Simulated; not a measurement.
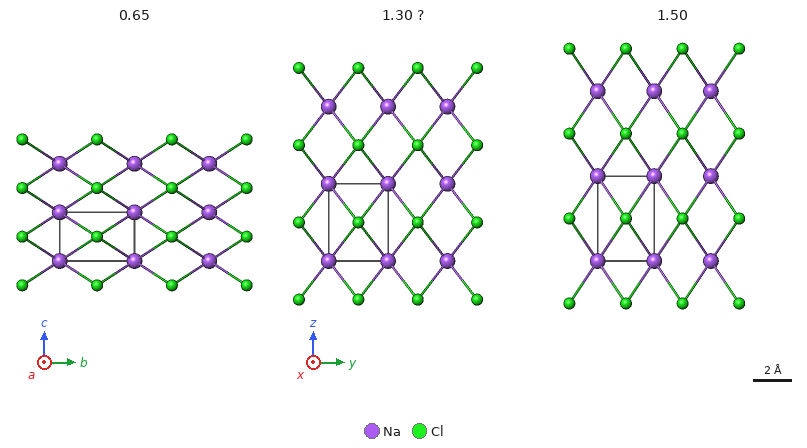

Energy scan for crystalline NaCl (Pm-3m), in which the ratio of the cell's length along z to its lengths across, counted as 1 for the reference, is changed at fixed volume (a tetragonal or Bain path), with the atoms kept at their fractional coordinates. x, y and z are the Cartesian axes of the input. Style: ball-and-stick. Shown: the cell of the calculation, repeated 3 × 2 × 2 with one cell outlined, along the a axis.

All numbers below come from DFT r2SCAN, scalar-relativistic, plane waves, PAW. (plane-wave cutoff 500 eV; k-point mesh 8 × 8 × 8; occupations gaussian; smearing width 0.05 eV; no spin polarisation). Energies (free energies at the smearing named) are counted from the cell as listed in its source, which wasn't relaxed.

```json
{"axial ratio over its reference value": "0.650", "energy change (meV/atom)": "877"}
{"axial ratio over its reference value": "0.707", "energy change (meV/atom)": "528"}
{"axial ratio over its reference value": "0.780", "energy change (meV/atom)": "251"}
{"axial ratio over its reference value": "0.850", "energy change (meV/atom)": "102"}
{"axial ratio over its reference value": "0.920", "energy change (meV/atom)": "26"}
{"axial ratio over its reference value": "0.960", "energy change (meV/atom)": "6"}
{"axial ratio over its reference value": "1.000", "energy change (meV/atom)": "0"}
{"axial ratio over its reference value": "1.100", "energy change (meV/atom)": "32"}
{"axial ratio over its reference value": "1.200", "energy change (meV/atom)": "118"}
{"axial ratio over its reference value": "1.300", "energy change (meV/atom)": "?"}
{"axial ratio over its reference value": "1.414", "energy change (meV/atom)": "434"}
{"axial ratio over its reference value": "1.500", "energy change (meV/atom)": "603"}
```

Fill in the missing row.

Answer. A straight line between the two neighbours gives 266 meV/atom. A cubic through the four nearest rows (1.100, 1.200, 1.414, 1.500) gives, with Lagrange weights, (−0.1815)(32) + (0.7103)(118) + (0.6922)(434) + (−0.2209)(603) = 245 meV/atom. The calculation gives 245 meV/atom, so the cubic is right to the digits shown and the straight line 21 meV/atom too high, as the curve bends upwards here.

The whole profile:

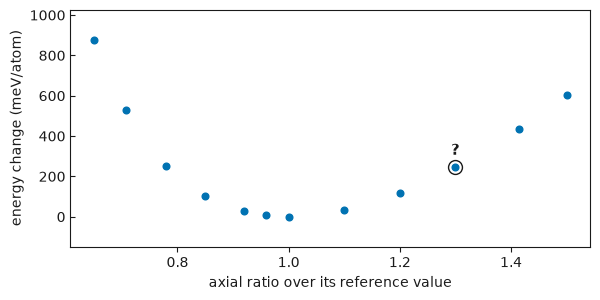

Time and hardware: 12 of the runs behind this (r2SCAN single point; inputs of 2 atoms) took 3.1 to 8 s of wall time each (median 7.2 s), on one thread (processor not recorded). The program was a development build.
